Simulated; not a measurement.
```
Ba Fe O
1.0
     4.05335    0.00000    0.00000
     0.00000    4.05335    0.00000
     0.00000    0.00000    4.05335
Ba Fe O
1 1 3
Direct
  0.00000 0.00000 0.00000
  0.50000 0.50000 0.50000
  0.50000 0.50000 0.00000
  0.00000 0.50000 0.50000
  0.50000 0.00000 0.50000
```

Space group Pm-3m; started from the BaFeO3 prototype; changed on purpose from its base cell (volume × 1.040); computed pressure about −4 GPa in this cell; Hubbard U of 4 eV on Fe d only; spin-polarised.

The calculation used DFT PBE+U, scalar-relativistic, plane waves, PAW.

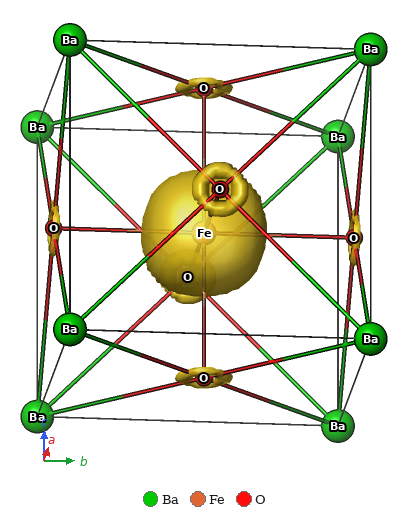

BaFeO₃. Isosurfaces of the spin density at +0.2 (yellow) and −0.2 e/Å³ (cyan), seen at an oblique angle. Sticks mark near contacts.

The density is the valence pseudo-density of a PAW calculation; it isn't the true density close to the nuclei.

> Where is the spin, and how is it ordered?

The largest spin moments sit on Fe: +3.6 μB in one cell of 5 atoms, with smaller moments on other sites: O (up to +0.07 μB): parallel main moments, as the calculation's own cell holds one site of this kind. The cell of the calculation (5 atoms) carries 4.2 μB of net spin moment. Only one sign reaches the isovalue.

The PBE+U single point behind this (5 atoms in its input) needed 1.3 s of wall time on 4 threads of AMD EPYC 9R45 (Zen 5), with a peak memory of 0.51 GiB. Launch command: `dft run input.yaml --threads 4 --pin off --max-ram 7168MiB --backend cpu --events-out ev --progress --plain --runs-dir out`. The host was shared, so the time is rough. The program was a development build.
